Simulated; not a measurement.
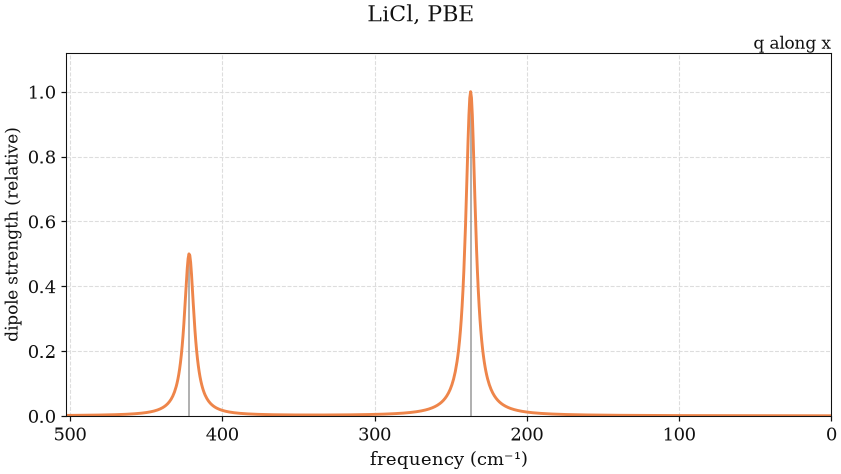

Caption: Polar optical modes, transverse and longitudinal, approaching the zone centre along x for LiCl, space group Fm-3m (No. 225). Lines are broadened by Lorentzians of 8 cm⁻¹ full width; the spectrum is scaled to its strongest line.

The transverse (TO, twofold) lines lie at 236.9 and the longitudinal (LO) ones at 421.7 cm⁻¹, the same along x, y and z by the cubic symmetry.

Calculation: optical phonons of an insulator on the approach to the zone centre along x, y and z with the field of polar modes, imaginary frequencies are negative; plane waves with PAW datasets. Level: PBE, no spin polarisation.

wave cutoff 420 eV; k mesh 8×8×8; occupations fixed; pressure 4 GPa.

Structure:
```xyz
2
Lattice="0.0000 2.4899 2.4899 2.4899 0.0000 2.4899 2.4899 2.4899 0.0000" Properties=species:S:1:pos:R:3 pbc="T T T"
Li    0.0000    0.0000    0.0000
Cl    2.4899    2.4899    2.4899
```

Run time: the PBE phonon run behind this needed 6.2 s (wall time) on one thread of Arm Neoverse V2, with a peak memory of 0.34 GiB. The host was shared, and the program was a development build.
